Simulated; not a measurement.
```xyz
24
Lattice="6.6472 0.0000 6.6472 0.0000 6.6472 -6.6472 -3.3236 3.3236 3.3236" Properties=species:S:1:pos:R:3 pbc="T T T"
Si   -1.0170    8.9904   -0.9802
Si    2.3066    5.6668    2.3434
Si    5.6302    2.3431    5.6670
Si    0.9802    1.0170    2.3432
Si    0.9802    7.6643    2.3432
Si    4.3038    4.3407    5.6667
Si   -0.9939    0.9939    0.9939
Si   -0.9940    7.6411    0.9940
Si    2.3297    4.3175    4.3175
Si   -2.3450    5.6689    1.0151
Si    0.9785    2.3453    4.3388
Si    4.3021    5.6689    1.0151
Si   -2.3096    7.6306   -2.3464
Si    1.0140    4.3070    0.9772
Si    4.3376    0.9835    4.3008
Si   -0.9832    5.6331   -2.3462
Si    2.3404    2.3095    0.9774
Si    2.3404    8.9567    0.9774
Si    0.9909    5.6563   -0.9970
Si    4.3145    2.3326    2.3267
Si    4.3145    2.3327    8.9739
Si   -0.9816    4.3049    2.3054
Si    2.3420    7.6285   -1.0182
Si    5.6656    4.3049    2.3054
```

Space group R-3 (the run itself found P-1).

Level of theory: DFT r2SCAN, scalar-relativistic, plane waves, PAW.

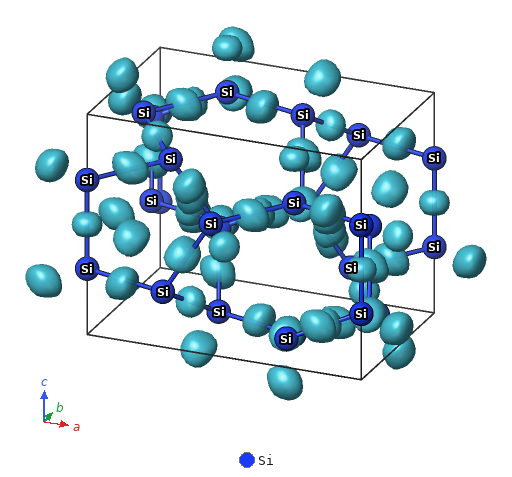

Si. Isosurface of the electron localisation function at 0.9 (cyan), seen slightly off an axis. Only the valence region is drawn (cores and ρ < 0.01 e/Å³ removed). Sticks mark near contacts.

Core electrons are frozen (PAW), and the valence fields are smoothed inside the atomic spheres.

### Identify the bonds, lone pairs and shells in this picture.

At this value the surface marks out 48 regions between bonded Si–Si atoms, counted in one cell of 24 atoms. Regions shared between cells count once. Along the contacts the grid gives the following. Si–Si (2.32 Å): the ELF peaks at about 0.95 between the atoms. Si–Si (2.39 Å): the ELF peaks at about 0.95 between the atoms.

### Does the calculation make it a metal, or give it a gap?

It is metallic or semimetallic at this level of theory: no gap opens.

The r2SCAN single point behind this (8 atoms in its input) took 27 s on 2 threads of Intel Xeon 6975P-C (Granite Rapids), with a peak memory of 1.4 GiB. The command was `dft run input.yaml --threads 2 --pin off --max-ram 5120MiB --backend cpu --events-out ev --progress --plain --runs-dir out`. The host was shared with other jobs. The program was a development build.
